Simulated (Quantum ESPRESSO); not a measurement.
**Run report: CuO, single-point calculation**

CuO (Cc, 4 atoms in the cell), computed with Kohn-Sham DFT of a periodic cell, PBE, SSSP 1.3 efficiency PBE, no spin polarisation (Quantum ESPRESSO 7.5).

The structure derives from an entry of the Crystallography Open Database.

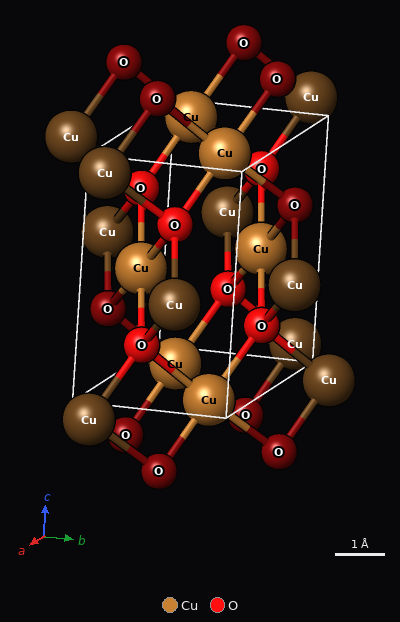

Figure 1. The structure as given in the input (ball-and-stick view of the cell 2 times as large as that of the calculation, set on its symmetry axes, seen slightly off an axis; neighbours outside the cell are drawn fainter). Near neighbours in the crystal (not all of them lie inside the picture): Cu has 4 O at 1.91 to 2.02 Å; O has 4 Cu at 1.91 to 2.02 Å.

**Results in brief**

```csv
quantity,value
outcome,converged
space group (tolerance 0.01 Å),Cc (9)
electrons treated,34
free energy,−6930.6003 eV
Fermi energy,9.811 eV
gap on the k-point mesh,none (metallic)
pressure,5.42 GPa
largest force (length of the vector),0.775 eV/Å
hardware,"2 threads of AMD EPYC (Zen 3), 189 GiB of memory available, shared host"
wall time,1.9 min (CPU time 3.3 min)
peak memory,0.38 GiB
```

**Notes**

The run has no spin polarisation, so a magnetic state may lie lower. The cell is under a pressure of 5.4 GPa at this level, so it is not at its volume of zero pressure.

**Input**
```
&CONTROL
  calculation = 'scf'
  prefix = 'pwscf'
  outdir = './tmp'
  pseudo_dir = './pseudo'
  tprnfor = .true.
  tstress = .true.
  disk_io = 'low'
/
&SYSTEM
  ibrav = 0
  celldm(1) = 8
  nat = 4
  ntyp = 2
  ecutwfc = 55
  ecutrho = 440
  nbnd = 25
  occupations = 'smearing'
  smearing = 'fd'
  degauss = 0.00367493
/
&ELECTRONS
  conv_thr = 8d-10
  electron_maxstep = 120
  mixing_beta = 0.5
/
ATOMIC_SPECIES
Cu    63.5460 Cu.paw.z_11.ld1.psl.v1.0.0-low.upf
O     15.9990 O.pbe-n-kjpaw_psl.0.1.UPF
CELL_PARAMETERS alat
  0.5538432947630  -0.4047320927417   0.0000000000000
  0.5538432947630   0.4047320927417   0.0000000000000
 -0.2032765058352   0.0000000000000   1.1951186408959
ATOMIC_POSITIONS crystal
Cu     0.4968000000    0.0032000000    0.5000000000
Cu     0.0032000000    0.4968000000    0.0000000000
O      0.4056000000    0.5714000000    0.7537000000
O      0.5714000000    0.4056000000    0.2537000000
K_POINTS automatic
10 10 5 0 0 0
```

**File pp_density.in**
```
&INPUTPP
  prefix = 'pwscf'
  outdir = './tmp'
  filplot = 'density.dat'
  plot_num = 0
/
&PLOT
  nfile = 1
  filepp(1) = 'density.dat'
  iflag = 3
  output_format = 6
  fileout = 'density.cube'
/
```

**File pp_potential.in**
```
&INPUTPP
  prefix = 'pwscf'
  outdir = './tmp'
  filplot = 'potential.dat'
  plot_num = 11
/
&PLOT
  nfile = 1
  filepp(1) = 'potential.dat'
  iflag = 3
  output_format = 6
  fileout = 'potential.cube'
/
```

Run as:
```bash
OMP_NUM_THREADS=1 mpirun -n 2 pw.x -nk 2 -in pw.in > pw.out
OMP_NUM_THREADS=1 mpirun -n 1 pp.x -in pp_density.in > pp_density.out
OMP_NUM_THREADS=1 mpirun -n 1 pp.x -in pp_potential.in > pp_potential.out
```

**What the program printed**
```
This program is part of the open-source Quantum ESPRESSO suite
     for quantum simulation of materials; please cite
         "P. Giannozzi et al., J. Phys.:Condens. Matter 21 395502 (2009);
         "P. Giannozzi et al., J. Phys.:Condens. Matter 29 465901 (2017);
         "P. Giannozzi et al., J. Chem. Phys. 152 154105 (2020);
          URL
     in publications or presentations arising from this work. More details at

     file Cu.paw.z_11.ld1.psl.v1.0.0-low.upf: wavefunction(s)  4S 3D renormalized
     file O.pbe-n-kjpaw_psl.0.1.UPF: wavefunction(s)  2P renormalized
     Message from routine setup:
     using ibrav=0 with symmetry is DISCOURAGED, use correct ibrav instead

     K-points division:     npool     =       2
     Subspace diagonalization in iterative solution of the eigenvalue problem:
     a serial algorithm will be used

     G-vector sticks info
     --------------------
     sticks:   dense  smooth     PW     G-vecs:    dense   smooth      PW
     Sum        1009     499    163                42765    15113    2697

     Using Slab Decomposition

     bravais-lattice index     =            0
     lattice parameter (alat)  =       8.0000  a.u.
     unit-cell volume          =     274.3251 (a.u.)^3
     number of atoms/cell      =            4
     number of atomic types    =            2
     number of electrons       =        34.00
     number of Kohn-Sham states=           25
     kinetic-energy cutoff     =      55.0000  Ry
     charge density cutoff     =     440.0000  Ry
     scf convergence threshold =      8.0E-10
     mixing beta               =       0.5000
     number of iterations used =            8  plain     mixing
     Exchange-correlation= SLA  PW   PBX  PBC
                           (   1   4   3   4   0   0   0)

     celldm(1)=   8.000000  celldm(2)=   0.000000  celldm(3)=   0.000000
     celldm(4)=   0.000000  celldm(5)=   0.000000  celldm(6)=   0.000000

     crystal axes: (cart. coord. in units of alat)
               a(1) = (   0.553843  -0.404732   0.000000 )
               a(2) = (   0.553843   0.404732   0.000000 )
               a(3) = (  -0.203277   0.000000   1.195119 )

     reciprocal axes: (cart. coord. in units 2 pi/alat)
               b(1) = (  0.902782 -1.235385  0.153553 )
               b(2) = (  0.902782  1.235385  0.153553 )
               b(3) = ( -0.000000  0.000000  0.836737 )

     PseudoPot. # 1 for Cu read from file:
     Cu.paw.z_11.ld1.psl.v1.0.0-low.upf
     Pseudo is Projector augmented-wave + core cor, Zval = 11.0
     Generated using &quot;atomic&quot; code by A. Dal Corso  v.6.3MaX
     Shape of augmentation charge: PSQ
     Using radial grid of 1199 points,  6 beta functions with:
                l(1) =   0
                l(2) =   0
                l(3) =   1
                l(4) =   1
                l(5) =   2
                l(6) =   2
     Q(r) pseudized with 0 coefficients

     PseudoPot. # 2 for O  read from file:
     O.pbe-n-kjpaw_psl.0.1.UPF
     Pseudo is Projector augmented-wave + core cor, Zval =  6.0
     Generated using "atomic" code by A. Dal Corso  v.5.0.99 svn rev. 10869
     Shape of augmentation charge: BESSEL
     Using radial grid of 1095 points,  4 beta functions with:
                l(1) =   0
                l(2) =   0
                l(3) =   1
                l(4) =   1
     Q(r) pseudized with 0 coefficients

     atomic species   valence    mass     pseudopotential
     Cu               11.00    63.54600     Cu( 1.00)
     O                 6.00    15.99900     O ( 1.00)

      2 Sym. Ops. (no inversion) found ( 1 have fractional translation)

   Cartesian axes

     site n.     atom                  positions (alat units)
         1        Cu     tau(   1) = (   0.1752834  -0.1997758   0.5975593  )
         2        Cu     tau(   2) = (   0.2769216   0.1997758   0.0000000  )
         3        O      tau(   3) = (   0.3878954   0.0671046   0.9007609  )
         4        O      tau(   4) = (   0.4895336  -0.0671046   0.3032016  )

     number of k points=   141  Fermi-Dirac smearing, width (Ry)=  0.0037

     Number of k-points >= 100: set verbosity='high' to print them.

     Dense  grid:    42765 G-vectors     FFT dimensions: (  40,  40,  72)

     Smooth grid:    15113 G-vectors     FFT dimensions: (  25,  25,  48)

     Initial potential from superposition of free atoms

     starting charge      33.9995, renormalised to      34.0000
     Starting wfcs are   26 randomized atomic wfcs
     Checking if some PAW data can be deallocated...

     Self-consistent Calculation

     iteration #  1     ecut=    55.00 Ry     beta= 0.50
     Davidson diagonalization with overlap
     ethr =  1.00E-02,  avg # of iterations =  4.7

     total energy              =    -508.89151183 Ry
     estimated scf accuracy    <       1.02628874 Ry

     iteration #  2     ecut=    55.00 Ry     beta= 0.50
     Davidson diagonalization with overlap
     ethr =  3.02E-03,  avg # of iterations =  2.0

     total energy              =    -509.09390019 Ry
     estimated scf accuracy    <       1.96048242 Ry

     iteration #  3     ecut=    55.00 Ry     beta= 0.50
     Davidson diagonalization with overlap
     ethr =  3.02E-03,  avg # of iterations =  2.0

     total energy              =    -509.38735946 Ry
     estimated scf accuracy    <       0.01236875 Ry

     iteration #  4     ecut=    55.00 Ry     beta= 0.50
     Davidson diagonalization with overlap
     ethr =  3.64E-05,  avg # of iterations =  4.2

     total energy              =    -509.38955620 Ry
     estimated scf accuracy    <       0.00220888 Ry

     iteration #  5     ecut=    55.00 Ry     beta= 0.50
     Davidson diagonalization with overlap
     ethr =  6.50E-06,  avg # of iterations =  3.2

     total energy              =    -509.38971068 Ry
     estimated scf accuracy    <       0.00004659 Ry

     iteration #  6     ecut=    55.00 Ry     beta= 0.50
     Davidson diagonalization with overlap
     ethr =  1.37E-07,  avg # of iterations =  3.5

     total energy              =    -509.38972402 Ry
     estimated scf accuracy    <       0.00000559 Ry

     iteration #  7     ecut=    55.00 Ry     beta= 0.50
     Davidson diagonalization with overlap
     ethr =  1.64E-08,  avg # of iterations =  2.1

     total energy              =    -509.38972507 Ry
     estimated scf accuracy    <       0.00000120 Ry

     iteration #  8     ecut=    55.00 Ry     beta= 0.50
     Davidson diagonalization with overlap
     ethr =  3.52E-09,  avg # of iterations =  1.3

     total energy              =    -509.38972524 Ry
     estimated scf accuracy    <       0.00000002 Ry

     iteration #  9     ecut=    55.00 Ry     beta= 0.50
     Davidson diagonalization with overlap
     ethr =  7.33E-11,  avg # of iterations =  3.5

     total energy              =    -509.38972525 Ry
     estimated scf accuracy    <          3.5E-09 Ry

     iteration # 10     ecut=    55.00 Ry     beta= 0.50
     Davidson diagonalization with overlap
     ethr =  1.03E-11,  avg # of iterations =  2.1

     End of self-consistent calculation

     Number of k-points >= 100: set verbosity='high' to print the bands.

     the Fermi energy is     9.8108 ev

!    total energy              =    -509.38972526 Ry
     total all-electron energy =     -6920.843042 Ry
     estimated scf accuracy    <          3.9E-10 Ry
     smearing contrib. (-TS)   =      -0.00140668 Ry
     internal energy E=F+TS    =    -509.38831858 Ry

     The total energy is F=E-TS. E is the sum of the following terms:
     one-electron contribution =     -82.61822822 Ry
     hartree contribution      =      81.82064274 Ry
     xc contribution           =    -104.00742557 Ry
     ewald contribution        =    -205.84197510 Ry
     one-center paw contrib.   =    -198.74133242 Ry

     convergence has been achieved in  10 iterations

     Forces acting on atoms (cartesian axes, Ry/au):

     atom    1 type  1   force =    -0.02497895   -0.01381791    0.00967933
     atom    2 type  1   force =    -0.02497895    0.01381791    0.00967933
     atom    3 type  2   force =     0.02497895   -0.01153216   -0.00967933
     atom    4 type  2   force =     0.02497895    0.01153216   -0.00967933

     Total force =     0.059316     Total SCF correction =     0.000007

     Computing stress (Cartesian axis) and pressure

          total   stress  (Ry/bohr**3)                   (kbar)     P=       54.17
   0.00035553   0.00000000  -0.00012064           52.30        0.00      -17.75
   0.00000000   0.00042749   0.00000000            0.00       62.89        0.00
  -0.00012064  -0.00000000   0.00032171          -17.75       -0.00       47.33

=------------------------------------------------------------------------------=
   JOB DONE.
=------------------------------------------------------------------------------=
```

**File pp_density.out**
```
This program is part of the open-source Quantum ESPRESSO suite
     for quantum simulation of materials; please cite
         "P. Giannozzi et al., J. Phys.:Condens. Matter 21 395502 (2009);
         "P. Giannozzi et al., J. Phys.:Condens. Matter 29 465901 (2017);
         "P. Giannozzi et al., J. Chem. Phys. 152 154105 (2020);
          URL
     in publications or presentations arising from this work. More details at

     ./tmp/pwscf.save/
     file Cu.paw.z_11.ld1.psl.v1.0.0-low.upf: wavefunction(s)  4S 3D renormalized
     file O.pbe-n-kjpaw_psl.0.1.UPF: wavefunction(s)  2P renormalized

     IMPORTANT: XC functional enforced from input :
     Exchange-correlation= PBE
                           (   1   4   3   4   0   0   0)
     Any further DFT definition will be discarded
     Please, verify this is what you really want

     G-vector sticks info
     --------------------
     sticks:   dense  smooth     PW     G-vecs:    dense   smooth      PW
     Sum        1009     499    163                42765    15113    2697

     Using Slab Decomposition

     Calling punch_plot, plot_num =   0
     Writing data to file  density.dat
     Reading data from file  density.dat

     Writing data to be plotted to file density.cube
     Plot Type: 3D                     Output format: Gaussian cube

=------------------------------------------------------------------------------=
   JOB DONE.
=------------------------------------------------------------------------------=
```

**File pp_potential.out**
```
This program is part of the open-source Quantum ESPRESSO suite
     for quantum simulation of materials; please cite
         "P. Giannozzi et al., J. Phys.:Condens. Matter 21 395502 (2009);
         "P. Giannozzi et al., J. Phys.:Condens. Matter 29 465901 (2017);
         "P. Giannozzi et al., J. Chem. Phys. 152 154105 (2020);
          URL
     in publications or presentations arising from this work. More details at

     ./tmp/pwscf.save/
     file Cu.paw.z_11.ld1.psl.v1.0.0-low.upf: wavefunction(s)  4S 3D renormalized
     file O.pbe-n-kjpaw_psl.0.1.UPF: wavefunction(s)  2P renormalized

     IMPORTANT: XC functional enforced from input :
     Exchange-correlation= PBE
                           (   1   4   3   4   0   0   0)
     Any further DFT definition will be discarded
     Please, verify this is what you really want

     G-vector sticks info
     --------------------
     sticks:   dense  smooth     PW     G-vecs:    dense   smooth      PW
     Sum        1009     499    163                42765    15113    2697

     Using Slab Decomposition

     Calling punch_plot, plot_num =  11
     Writing data to file  potential.dat
     Reading data from file  potential.dat

     Writing data to be plotted to file potential.cube
     Plot Type: 3D                     Output format: Gaussian cube

=------------------------------------------------------------------------------=
   JOB DONE.
=------------------------------------------------------------------------------=
```

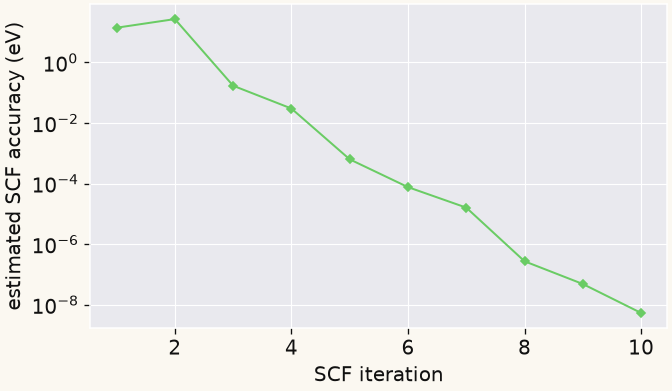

Figure 2. Convergence of the self-consistent field: estimated SCF accuracy against the iteration. The field takes 10 iterations in all.

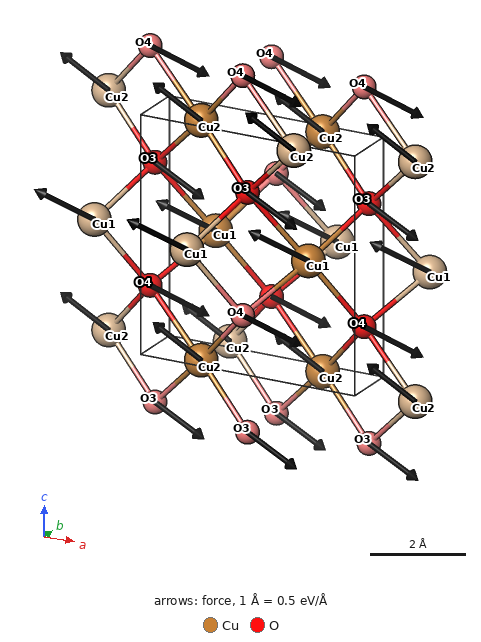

Figure 3. Forces on the atoms as black arrows (ball-and-stick view of the cell 2 times as large as that of the calculation, set on its symmetry axes, seen slightly off an axis; neighbours outside the cell are drawn fainter; atoms are numbered from 1 in the order of the input). The largest act on Cu1, Cu2 (0.77 eV/Å); O3, O4 (0.75 eV/Å). The geometry is not a stationary point of this energy.
